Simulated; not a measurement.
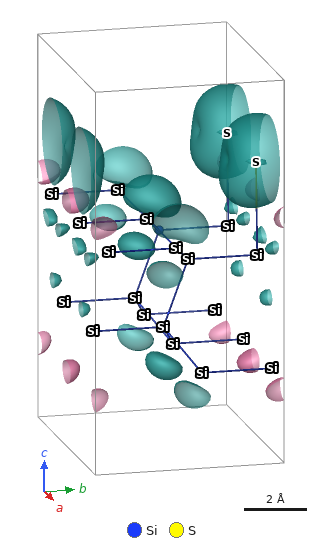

The picture shows: Si8S (slab). Isosurfaces of the magnetisation density (up minus down) at +0.015 (teal) and −0.015 e/Å³ (pink), seen slightly off an axis. Sticks mark near contacts.

A point of a scan over the structure, not its minimum; not relaxed (largest force 1.9 eV/Å); PAW files of the earlier set (soft_1); spin-polarised.

These are results of DFT PBE+D3(BJ), scalar-relativistic, plane waves, PAW, not measurements.

Core electrons are frozen (PAW), and the valence fields are smoothed inside the atomic spheres.

Which atoms carry the moments, and with what signs?

The largest spin moments sit on S: +0.7 μB in one cell of 9 atoms, with smaller moments on other sites: Si (up to +0.06 μB): a single local moment. The cell of the calculation (9 atoms) carries 1.1 μB of net spin moment.

The PBE+D3(BJ) single point behind this (9 atoms in its input) took 90 s of wall time on one thread of Arm Neoverse V2, with a peak memory of 0.69 GiB. The host was shared with other jobs. The program was a development build.
